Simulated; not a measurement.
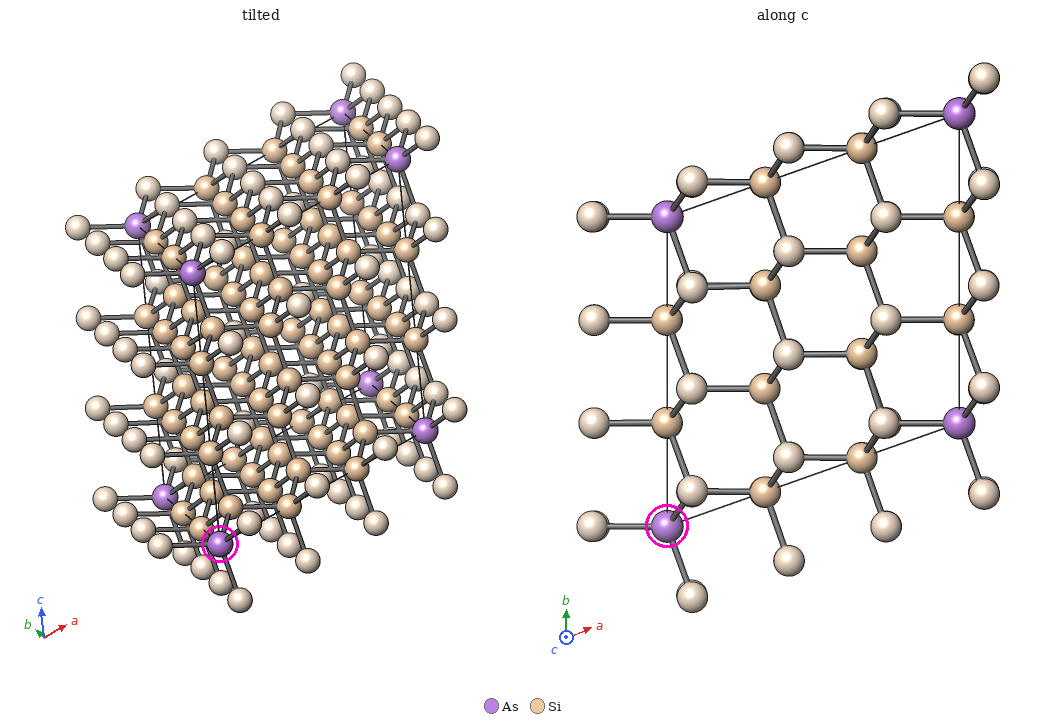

This ball-and-stick model is shown slightly off an axis and along the c axis. Atoms at the boundary of the simulation cell (the box) are drawn once for each face, edge or corner they touch. The first bonded neighbours in the surrounding cells are also shown, in fainter colours.

Sticks mark As–Si up to 2.67 Å, Si–Si up to 2.58 Å (cut-off distances).

The composition is Si₅₃As.

### Does the bonding give isolated units, chains, sheets or a framework?

The bonds build a three-dimensional framework.

### Which atom does the ring mark, and what are its neighbours?

It is the only arsenic atom in the cell, bonded to four Si in a tetrahedral arrangement.

### Count the bonded neighbours of each element.

Taking the drawn bonds, one finds coordination numbers of Si 4.

The structure was taken from a measured structure from the Crystallography Open Database, repeated into a supercell with a point defect put in. The atoms were relaxed in a fixed cell with the program, DFT, PBE, plane-wave PAW, scalar-relativistic, frozen cores.

Cost: the run behind this (54 atoms in its input) needed 33 s on 4 threads of Intel Xeon 6975P-C (Granite Rapids), with a peak memory of 3.7 GiB. Command: `dft run input.yaml --threads 4 --pin off --max-ram 8192MiB --backend cpu --events-out ev --progress --plain --runs-dir out`. The host was shared with other jobs. The program was a development build.
